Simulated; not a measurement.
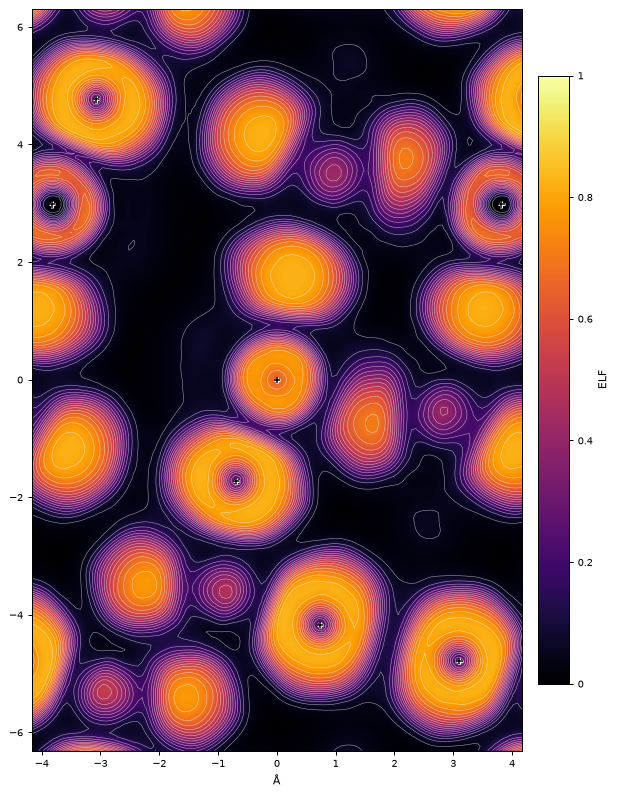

The ELF on a plane through atoms (crosses mark nuclei in the plane).

Method: DFT PBEsol, scalar-relativistic, plane waves, PAW.

Candidates:
A. Zr₅TaSi₆O₂₄ (cell with a defect), a = 6.62 Å, b = 6.62 Å, c = 10.11 Å, α = 109.09°, β = 109.09°, γ = 90.00°. Spin-polarised.
B. Al₂O₃, a = 7.01 Å, b = 7.01 Å, c = 7.01 Å, α = 85.77°, β = 85.77°, γ = 85.77°. Space group R-3c; a structure from a database of computed crystals, not necessarily the ambient phase.
C. Ti₉VO₂₀ (cell charge +1, with a compensating background) (cell with a defect), a = 7.64 Å, b = 7.64 Å, c = 7.64 Å, α = 102.54°, β = 113.04°, γ = 113.04°. The program warned that a starting moment wasn't kept; spin-polarised, but the moments vanished.

Which candidate gave the map?

Candidate C: Ti₉VO₂₀ on the (011) plane of the calculation cell, which holds V, Ti and O. V–O (1.86 Å): the ELF peaks at about 0.80 in the valence shell of O, 0.6 Å from its nucleus, and is about 0.25 at the midpoint: no shared electron pair shows on this line. Ti–O (1.94 Å): the ELF peaks at about 0.85 in the valence shell of O, 0.6 Å from its nucleus, and is about 0.20 at the midpoint: no localised pair shows between them.

Wall-clock times: PBEsol single point (40 atoms), 3 s; PBEsol relaxation (2 runs, 30 to 36 atoms), 64 s to 1.7 min each. They ran on 8 threads of Arm Neoverse N1. The times give a sense of scale, and aren't a controlled comparison. The hosts were shared, so the times are rough. The program was a development build.
